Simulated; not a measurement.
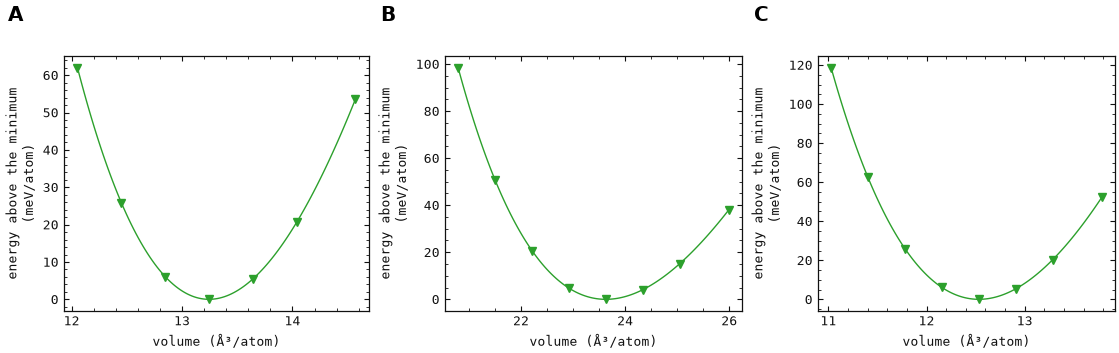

Each panel shows the energy above the minimum against volume for one of these solids: In₂Au, Fm-3m (No. 225); PbO₂, Fm-3m (No. 225); ZrCu₅, F-43m (No. 216).

Computed with an electronic-structure code: third-order Birch-Murnaghan fit to density functional energies at scaled volumes of the given relaxed cell, shape and atoms relaxed at each volume (as far as symmetry leaves them free); energies count from the fitted minimum; plane waves with PAW datasets, Γ-centred k mesh. Level: r2SCAN, no spin polarisation.

Question: Match the panels to the solids.

Answer: A is ZrCu₅ (energy above the minimum from 0.0 meV/atom to 62.0 meV/atom, V0 13.24 Å³/atom, B0 155 GPa); B is In₂Au (energy above the minimum from 0.0 meV/atom to 98.4 meV/atom, V0 23.63 Å³/atom, B0 66.4 GPa); C is PbO₂ (energy above the minimum from 0.0 meV/atom to 118.6 meV/atom, V0 12.53 Å³/atom, B0 162 GPa).

For ZrCu₅, limits of the calculation: no spin polarisation, a magnetic state may lie lower.

Cost: 23 of the runs behind this (inputs of 3 to 6 atoms) took 7.4 s to 4.8 min of wall time each (median 21 s), on one thread of various Arm Neoverse and Intel Xeon processors. The hosts were shared, and the program was a development build.
